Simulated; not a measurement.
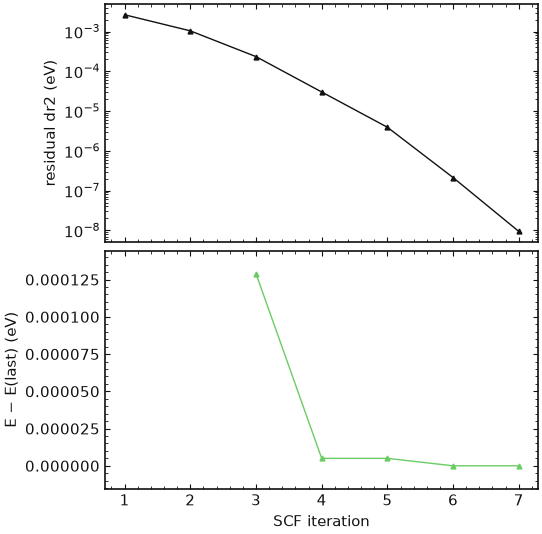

The plot shows the SCF iterations of a calculation: density residual dr2, Harris–Foulkes energy less its last value. The starting density is a sum of atomic densities corrected by a trained network. The first two energies lie far off the scale and aren't drawn.

GaSb (4 atoms in the cell), run with an electronic-structure code.

```
crystal:
  lattice:
    - [4.2484080643, 0.0, 0.0]
    - [-2.1242040321, 3.6792293093, 0.0]
    - [0.0, 0.0, 7.3244469805]
  atoms:
    - { symbol: Ga, position: [0.6666666667, 0.3333333333, 0.5003538058] }
    - { symbol: Ga, position: [0.3333333333, 0.6666666667, 0.0003538058] }
    - { symbol: Sb, position: [0.6666666667, 0.3333333333, 0.8745461942] }
    - { symbol: Sb, position: [0.3333333333, 0.6666666667, 0.3745461942] }
basis:
  ecutwfc: 420
kpoints:
  mp_grid: { grid: [12, 12, 8] }
hamiltonian:
  xc: pbe
scf:
  occupations: { method: fixed }
  max_iter: 100
output:
  forces: true
  eigenvalues: true
  stress: true
```

Command:
```bash
dft run input.yaml --threads 2 --pin off --max-ram 5120MiB --backend cpu --events-out ev --progress --plain --runs-dir out
```

How did this run end?

Answer. Converged, in 7 iterations. The residual falls at every step.

Is anything amiss with this input?

Answer. The input holds an odd setting (fixed occupations whatever the gap), but it does no harm here: the energy lies within 1 meV per atom of a run with usual settings.

Cost: of two timed runs behind this (inputs of 4 atoms), the shorter took 18 s of wall time and the longer 26 s, on 2 threads of Intel Xeon at 2.7 GHz. Among them: PBE single point, 26 s. The hosts were shared, and the program was a development build.
